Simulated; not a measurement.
Molecular dynamics, with input and output: TiAl (part 3 of 3)

TiAl (16 atoms in the cell); DFT PBEsol, scalar-relativistic, plane waves, PAW, no spin polarisation; cutoff 420 eV, 2×2×2 k-mesh, Fermi–Dirac smearing of 0.1551 eV. The structure derives from an entry of the Crystallography Open Database. It belongs to a series of runs on one base structure; here: dynamics (NVT, Nosé–Hoover thermostat) at 1800 K, volume × 1.06.

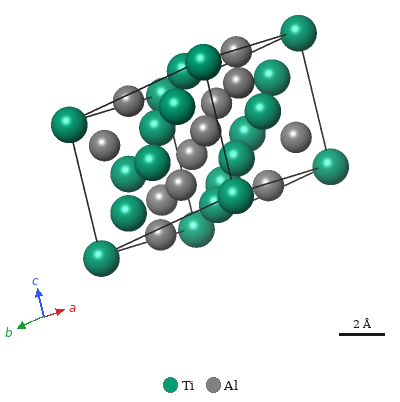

Fig. 1: The geometry at step 41 of the log (spheres-only view of the cell of the calculation, seen at an oblique angle).

### Trajectory as extended XYZ, continued
```
16
Lattice="0.0000 5.7859 4.1387 5.7859 0.0000 -4.1387 -5.7859 0.0000 -4.1387" Properties=species:S:1:pos:R:3:forces:R:3 step=21 time_fs=31.5 energy=-23991.03263 temperature=325.2 pressure_GPa=-4.50
Ti   -3.1119    0.0686   -4.0095    1.7908  -1.5399  -2.2312
Ti   -2.9976    2.8766   -0.1597    1.1180  -0.5300   0.9492
Ti    0.1862    0.1205   -4.0283   -0.4242  -0.6274  -0.3041
Ti    0.1736   -0.0830    0.1108   -2.2512   0.0848  -1.0359
Ti    0.2278    2.9858   -4.1994   -1.9422  -0.7702   1.1852
Ti   -0.0528    2.8034   -0.1448   -0.3112   0.1394   0.1531
Ti    3.0275   -0.0485   -3.9479   -0.2515   0.3180  -0.8586
Ti    2.7048    2.8263   -0.0612    0.4565   1.5679   0.5938
Al   -1.6947    1.5162   -2.4521    1.5338  -0.1051   2.0318
Al   -1.4500    4.3419    1.9691    0.0457   0.1079   0.3609
Al    1.6515    1.4832   -2.0752   -1.1520  -0.1757  -0.3275
Al   -4.4279    1.3124   -2.2902   -0.1510   1.7403   2.4588
Al    1.5401    4.4954   -1.9777   -0.3205  -1.1188   0.1329
Al    1.3684    4.1498    2.1565    0.4553   1.2606  -1.7223
Al    4.2592    1.5807   -1.8405    0.9126  -0.6359  -0.9996
Al   -1.5259    4.3032   -1.9709    0.4911   0.2841  -0.3867
16
Lattice="0.0000 5.7859 4.1387 5.7859 0.0000 -4.1387 -5.7859 0.0000 -4.1387" Properties=species:S:1:pos:R:3:forces:R:3 step=26 time_fs=39.0 energy=-23991.36760 temperature=507.0 pressure_GPa=-4.90
Ti   -3.1198    0.0453   -4.0340    1.4999  -1.0670  -1.7213
Ti   -2.9964    2.8591   -0.1751    1.0481  -0.3995   0.8810
Ti    0.2216    0.1348   -4.0079   -0.5754  -0.6982  -0.4433
Ti    0.1590   -0.1007    0.1118   -1.8615   0.3318  -0.8140
Ti    0.2371    2.9894   -4.1862   -1.8970  -0.5974   1.0566
Ti   -0.0741    2.7858   -0.1769   -0.2564   0.1048   0.2562
Ti    3.0544   -0.0529   -3.9220   -0.3032   0.3959  -0.9428
Ti    2.6702    2.8505   -0.0624    0.6886   1.1482   0.6733
Al   -1.6870    1.5288   -2.4523    1.2933  -0.2207   1.7877
Al   -1.4491    4.3476    1.9609    0.0419   0.0789   0.3613
Al    1.6497    1.4841   -2.0933   -0.9983  -0.1150  -0.1022
Al   -4.4580    1.3597   -2.2282    0.1223   1.0450   1.5650
Al    1.5494    4.4801   -1.9472   -0.3839  -0.7743  -0.1716
Al    1.3704    4.1585    2.0985    0.3482   1.0903  -1.1258
Al    4.2795    1.5848   -1.8329    0.7182  -0.5907  -0.8848
Al   -1.5245    4.3075   -1.9643    0.5150   0.2679  -0.3754
16
Lattice="0.0000 5.7859 4.1387 5.7859 0.0000 -4.1387 -5.7859 0.0000 -4.1387" Properties=species:S:1:pos:R:3:forces:R:3 step=31 time_fs=46.5 energy=-23991.88947 temperature=797.5 pressure_GPa=-5.51
Ti   -3.1107    0.0095   -4.0784    1.1283  -0.4975  -1.0471
Ti   -2.9833    2.8370   -0.1807    0.8411  -0.1390   0.7580
Ti    0.2509    0.1412   -3.9922   -0.7907  -0.7308  -0.6339
Ti    0.1232   -0.1150    0.1036   -1.2091   0.6106  -0.5395
Ti    0.2251    2.9863   -4.1608   -1.6617  -0.2982   0.8254
Ti   -0.0986    2.7692   -0.2065   -0.1315   0.0877   0.4236
Ti    3.0782   -0.0528   -3.9065   -0.3619   0.4819  -0.9837
Ti    2.6430    2.8879   -0.0559    0.9998   0.4553   0.6836
Al   -1.6533    1.5370   -2.4166    0.8509  -0.3711   1.3529
Al   -1.4474    4.3549    1.9599    0.0284   0.0236   0.3277
Al    1.6279    1.4827   -2.1136   -0.6868  -0.0131   0.2212
Al   -4.4860    1.4286   -2.1340    0.4191   0.2075   0.4026
Al    1.5510    4.4490   -1.9198   -0.4429  -0.3091  -0.5551
Al    1.3794    4.1892    2.0174    0.1837   0.7603  -0.1900
Al    4.3144    1.5772   -1.8430    0.3486  -0.4847  -0.7167
Al   -1.5127    4.3172   -1.9652    0.4846   0.2166  -0.3288
16
Lattice="0.0000 5.7859 4.1387 5.7859 0.0000 -4.1387 -5.7859 0.0000 -4.1387" Properties=species:S:1:pos:R:3:forces:R:3 step=36 time_fs=54.0 energy=-23992.16046 temperature=973.2 pressure_GPa=-5.83
Ti   -3.0885   -0.0327   -4.1357    0.8227  -0.0406  -0.4552
Ti   -2.9603    2.8129   -0.1776    0.5675   0.1997   0.6715
Ti    0.2717    0.1395   -3.9836   -1.0624  -0.6978  -0.8619
Ti    0.0729   -0.1225    0.0889   -0.4964   0.7882  -0.3763
Ti    0.1939    2.9798   -4.1255   -1.3707   0.0065   0.6386
Ti   -0.1250    2.7534   -0.2317    0.0976   0.1412   0.6675
Ti    3.0983   -0.0472   -3.9019   -0.4450   0.5515  -0.9829
Ti    2.6267    2.9312   -0.0416    1.2931  -0.2887   0.5881
Al   -1.6017    1.5379   -2.3529    0.3683  -0.5287   0.8399
Al   -1.4451    4.3628    1.9655    0.0069  -0.0526   0.2595
Al    1.5918    1.4810   -2.1298   -0.3229   0.0855   0.5308
Al   -4.5062    1.5034   -2.0295    0.6534  -0.4334  -0.6419
Al    1.5438    4.4110   -1.9031   -0.4647   0.1148  -0.8718
Al    1.3923    4.2358    1.9309    0.0128   0.3744   0.7852
Al    4.3569    1.5596   -1.8678   -0.0612  -0.3498  -0.5314
Al   -1.4910    4.3314   -1.9727    0.4011   0.1298  -0.2595
16
Lattice="0.0000 5.7859 4.1387 5.7859 0.0000 -4.1387 -5.7859 0.0000 -4.1387" Properties=species:S:1:pos:R:3:forces:R:3 step=41 time_fs=61.5 energy=-23992.12733 temperature=1001.5 pressure_GPa=-5.75
Ti   -3.0562   -0.0765   -4.1996    0.5944   0.2895   0.0260
Ti   -2.9304    2.7905   -0.1668    0.2595   0.5477   0.6533
Ti    0.2807    0.1299   -3.9847   -1.3313  -0.5772  -1.0746
Ti    0.0158   -0.1214    0.0695    0.1835   0.8287  -0.3488
Ti    0.1463    2.9731   -4.0820   -1.0768   0.2097   0.4777
Ti   -0.1508    2.7389   -0.2497    0.4408   0.3185   0.9774
Ti    3.1137   -0.0352   -3.9084   -0.5762   0.5610  -0.9281
Ti    2.6248    2.9723   -0.0203    1.4682  -0.8926   0.3723
Al   -1.5414    1.5280   -2.2707   -0.0714  -0.6785   0.2793
Al   -1.4425    4.3697    1.9765   -0.0229  -0.1407   0.1645
Al    1.5483    1.4809   -2.1358    0.0033   0.1307   0.7171
Al   -4.5136    1.5715   -1.9354    0.7808  -0.7945  -1.3846
Al    1.5271    4.3743   -1.9034   -0.4058   0.3972  -1.0077
Al    1.4058    4.2911    1.8582   -0.1314  -0.0153   1.5821
Al    4.3993    1.5345   -1.9040   -0.3876  -0.1998  -0.3261
Al   -1.4607    4.3485   -1.9856    0.2729   0.0158  -0.1798
16
Lattice="0.0000 5.7859 4.1387 5.7859 0.0000 -4.1387 -5.7859 0.0000 -4.1387" Properties=species:S:1:pos:R:3:forces:R:3 step=46 time_fs=69.0 energy=-23991.97672 temperature=972.9 pressure_GPa=-5.47
Ti   -3.0164   -0.1180   -4.2648    0.4197   0.5442   0.4378
Ti   -2.8968    2.7739   -0.1481   -0.0701   0.8391   0.6753
Ti    0.2748    0.1134   -3.9980   -1.4999  -0.3930  -1.1836
Ti   -0.0406   -0.1108    0.0456    0.8034   0.7391  -0.3930
Ti    0.0852    2.9685   -4.0321   -0.7527   0.2376   0.2227
Ti   -0.1720    2.7279   -0.2570    0.8507   0.6293   1.3018
Ti    3.1227   -0.0166   -3.9256   -0.7727   0.4669  -0.8056
Ti    2.6396    3.0044    0.0057    1.4534  -1.2389   0.0887
Al   -1.4810    1.5042   -2.1810   -0.4537  -0.7921  -0.3211
Al   -1.4404    4.3740    1.9910   -0.0593  -0.2279   0.0577
Al    1.5036    1.4833   -2.1276    0.2448   0.0915   0.7130
Al   -4.5056    1.6254   -1.8666    0.7562  -0.9206  -1.7451
Al    1.5019    4.3445   -1.9239   -0.2390   0.5178  -0.9153
Al    1.4170    4.3475    1.8154   -0.2249  -0.3578   2.0396
Al    4.4350    1.5048   -1.9476   -0.5642  -0.0339  -0.0815
Al   -1.4242    4.3664   -2.0025    0.1084  -0.1014  -0.0914
16
Lattice="0.0000 5.7859 4.1387 5.7859 0.0000 -4.1387 -5.7859 0.0000 -4.1387" Properties=species:S:1:pos:R:3:forces:R:3 step=52 time_fs=78.0 energy=-23991.89875 temperature=994.5 pressure_GPa=-5.17
Ti   -2.9609   -0.1609   -4.3383    0.2601   0.8086   0.8801
Ti   -2.8567    2.7661   -0.1149   -0.4523   1.0360   0.6645
Ti    0.2449    0.0873   -4.0322   -1.4506  -0.1947  -1.0441
Ti   -0.0977   -0.0868    0.0101    1.4235   0.4678  -0.4057
Ti   -0.0012    2.9661   -3.9677   -0.2759   0.0342  -0.2937
Ti   -0.1850    2.7243   -0.2460    1.2670   1.0617   1.5271
Ti    3.1219    0.0132   -3.9589   -1.0615   0.2000  -0.5678
Ti    2.6794    3.0254    0.0389    1.1730  -1.2838  -0.1904
Al   -1.4191    1.4536   -2.0798   -0.8096  -0.7628  -0.9844
Al   -1.4395    4.3730    2.0104   -0.1018  -0.3109  -0.0557
Al    1.4552    1.4885   -2.0990    0.4206  -0.0405   0.4696
Al   -4.4760    1.6674   -1.8279    0.5267  -0.8957  -1.7048
Al    1.4649    4.3215   -1.9730    0.0806   0.5223  -0.5677
Al    1.4248    4.4072    1.8167   -0.2770  -0.6288   1.9827
Al    4.4642    1.4675   -2.0030   -0.5864   0.1807   0.2571
Al   -1.3765    4.3856   -2.0256   -0.1364  -0.1942   0.0330
16
Lattice="0.0000 5.7859 4.1387 5.7859 0.0000 -4.1387 -5.7859 0.0000 -4.1387" Properties=species:S:1:pos:R:3:forces:R:3 step=57 time_fs=85.5 energy=-23991.96859 temperature=1086.5 pressure_GPa=-5.07
Ti   -2.9098   -0.1876   -4.3906    0.1554   1.0210   1.2139
Ti   -2.8277    2.7723   -0.0780   -0.7013   1.0275   0.5510
Ti    0.2010    0.0622   -4.0746   -1.1759  -0.0999  -0.6702
Ti   -0.1292   -0.0602   -0.0254    1.7616   0.1270  -0.2607
Ti   -0.0791    2.9645   -3.9158    0.1920  -0.2590  -0.8336
Ti   -0.1806    2.7342   -0.2177    1.3966   1.2777   1.4009
Ti    3.1080    0.0414   -3.9948   -1.2545  -0.1076  -0.3059
Ti    2.7285    3.0273    0.0653    0.7852  -1.0961  -0.3010
Al   -1.3835    1.3934   -2.0139   -0.9699  -0.4545  -1.3509
Al   -1.4409    4.3653    2.0259   -0.1231  -0.3524  -0.1098
Al    1.4228    1.4922   -2.0637    0.5011  -0.1464   0.1591
Al   -4.4385    1.6833   -1.8328    0.2540  -0.8397  -1.4093
Al    1.4347    4.3134   -2.0283    0.3801   0.4830  -0.2002
Al    1.4253    4.4448    1.8619   -0.3099  -0.7314   1.4565
Al    4.4762    1.4393   -2.0453   -0.5120   0.3509   0.5143
Al   -1.3385    4.3980   -2.0449   -0.3793  -0.2003   0.1461
16
Lattice="0.0000 5.7859 4.1387 5.7859 0.0000 -4.1387 -5.7859 0.0000 -4.1387" Properties=species:S:1:pos:R:3:forces:R:3 step=62 time_fs=93.0 energy=-23992.06321 temperature=1195.6 pressure_GPa=-5.05
Ti   -2.8556   -0.2033   -4.4304    0.0374   1.2238   1.5054
Ti   -2.8058    2.7904   -0.0339   -0.8465   0.8538   0.3167
Ti    0.1425    0.0352   -4.1258   -0.7395  -0.0254  -0.1497
Ti   -0.1416   -0.0315   -0.0647    1.8571  -0.2463   0.1077
Ti   -0.1569    2.9600   -3.8721    0.7135  -0.5705  -1.3538
Ti   -0.1602    2.7588   -0.1728    1.2895   1.2309   0.9783
Ti    3.0795    0.0691   -4.0351   -1.3020  -0.4167  -0.0102
Ti    2.7880    3.0168    0.0890    0.3236  -0.8217  -0.3350
Al   -1.3665    1.3228   -1.9735   -1.0018   0.1371  -1.5134
Al   -1.4449    4.3503    2.0398   -0.1196  -0.3663  -0.1136
Al    1.3997    1.4932   -2.0241    0.5443  -0.1817  -0.1550
Al   -4.3948    1.6826   -1.8664    0.0044  -0.7974  -1.0090
Al    1.4112    4.3150   -2.0893    0.6254   0.4317   0.1418
Al    1.4195    4.4686    1.9375   -0.3411  -0.7827   0.6934
Al    4.4781    1.4174   -2.0785   -0.4171   0.4870   0.6584
Al   -1.3071    4.4066   -2.0617   -0.6278  -0.1555   0.2380
```

The run was set up as follows.

### The input
```yaml
crystal:
  lattice:
    - [0.0, 5.7858949221, 4.1387104075]
    - [5.7858949221, 0.0, -4.1387104075]
    - [-5.7858949221, 0.0, -4.1387104075]
  atoms:
    - { symbol: Ti, position: [0.0, 0.25, 0.75] }
    - { symbol: Ti, position: [0.5, 0.0, 0.5] }
    - { symbol: Ti, position: [0.0, 0.5, 0.5] }
    - { symbol: Ti, position: [0.0, 0.0, 0.0] }
    - { symbol: Ti, position: [0.5, 0.75, 0.75] }
    - { symbol: Ti, position: [0.5, 0.25, 0.25] }
    - { symbol: Ti, position: [0.0, 0.75, 0.25] }
    - { symbol: Ti, position: [0.5, 0.5, 0.0] }
    - { symbol: Al, position: [0.25, 0.25, 0.5] }
    - { symbol: Al, position: [0.75, 0.0, 0.25] }
    - { symbol: Al, position: [0.25, 0.5, 0.25] }
    - { symbol: Al, position: [0.25, 0.0, 0.75] }
    - { symbol: Al, position: [0.75, 0.75, 0.5] }
    - { symbol: Al, position: [0.75, 0.25, 0.0] }
    - { symbol: Al, position: [0.25, 0.75, 0.0] }
    - { symbol: Al, position: [0.75, 0.5, 0.75] }
basis:
  ecutwfc: 420
kpoints:
  mp_grid: { grid: [2, 2, 2], shift: [0.5, 0.5, 0.5] }
hamiltonian:
  xc: pbesol
scf:
  occupations: { method: fermi_dirac, width: 0.1551 }
  lower_state_search: "off"
  convergence: { dr2_threshold: 1.0e-07 }
output:
  forces: true
  stress: true
md:
  timestep: 1.5
  n_steps: 62
  ensemble: nvt_nose_hoover
  temperature: 1800.0
  initial_velocities: maxwell_boltzmann
  seed: 74348
```

Launched with:
```bash
dft run input.yaml --threads 4 --pin off --max-ram 5120MiB --backend cpu --events-out ev --progress --plain --runs-dir out
```

### Results in brief

```tsv
quantity	value
outcome	finished
mean temperature over the second half	1005 K
trajectory	62 steps, 93 fs
ensemble	nvt_nose_hoover
temperature in the input	1800.0 K
time step	1.5 fs
space group of the start (tolerance 0.01 Å)	P4/mmm (123)
electrons treated	120
potential energy (free energy of the electrons) (last step)	−23992.0632 eV
Fermi energy (last step)	10.036 eV
pressure (without the kinetic term) (last step)	−6.01 GPa
largest force (length of the vector) (last step)	2.033 eV/Å
hardware	4 threads of Arm Neoverse V1, 112 GiB of memory available, shared host
wall time	2.1 min (CPU time 8 min)
peak memory	0.74 GiB
```

### Notes

The k-point mesh is coarse (a preliminary or cheap run), so energies and forces are approximate. Warnings of the run: the SCF threshold is looser than advised for the printed stress. So short a trajectory is not equilibrated. The mean temperature stays far from the 1800 K of the thermostat over the second half: the run isn't equilibrated.
